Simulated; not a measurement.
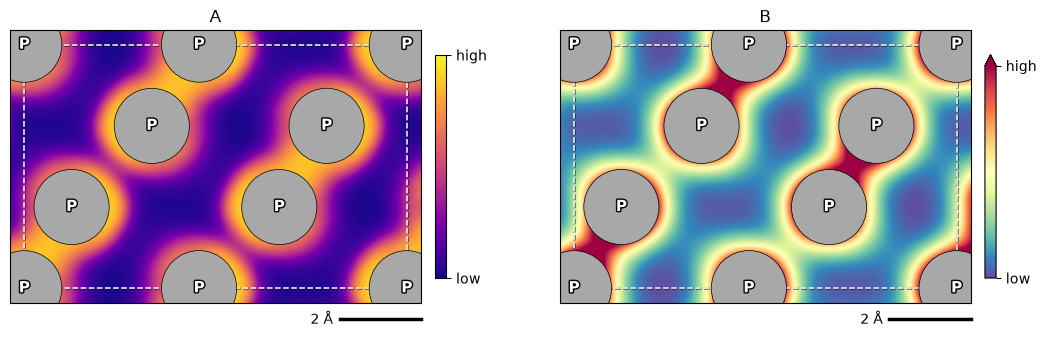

P: 2 fields on the (110) plane of the conventional cell, with unlabelled colour scales. Grey discs cover the atomic cores.

Space group R-3m (the run itself found P-1); a structure from a database of computed crystals, not necessarily the ambient phase; changed on purpose from its base cell (atoms moved at random by about 0.15 A); computed pressure about −7 GPa in this cell.

These are results of Kohn-Sham DFT of a periodic cell, revPBE with D3(BJ), NC, not measurements.

Which field does each panel show? The fields are: electron localisation function and valence pseudo-density.

Panel A: electron localisation function. Panel B: valence pseudo-density. From the grid: P–P (2.31 Å): ρ at the midpoint is about 0.67 e/Å³; the ELF peaks at about 0.90 between the atoms.

Cost: the revPBE+D3(BJ) relaxation behind this (2 atoms in its input) needed 64 s of wall time on one thread of Intel Xeon Platinum 8259CL (Skylake/Cascade Lake), with a peak memory of 0.49 GiB. The host was shared, and the program was a development build.
